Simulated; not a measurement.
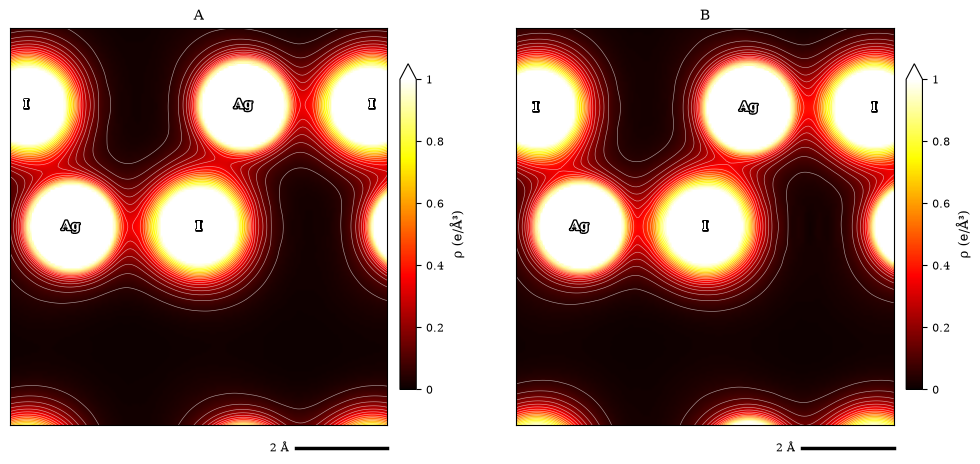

AgI. The valence electron density of two cells that differ in size, on the (110) plane of each (indices in the axes of the calculation cell), at one length scale and on one colour scale; one has 32.2 and the other 34.3 Å³ an atom.

The calculation used an electronic-structure code, Kohn-Sham DFT of a periodic cell, PBEsol, built-in PAW.

Which is the denser cell? Describe the effect of the change.

Answer. Panel B is the smaller cell, by 6 % in volume. From the larger cell to the smaller, the shortest Ag–I contact goes from 2.78 to 2.73 Å, and the density at its midpoint from 0.36 to 0.39 e/Å³; the pressure goes from −0.7 to 1.5 GPa.

Time and hardware: of two timed runs behind this (PBEsol single point), the shorter took 8.7 s of wall time and the longer 9 s, on 2 threads of Intel Xeon at 2.7 GHz. Shared hosts; development build.
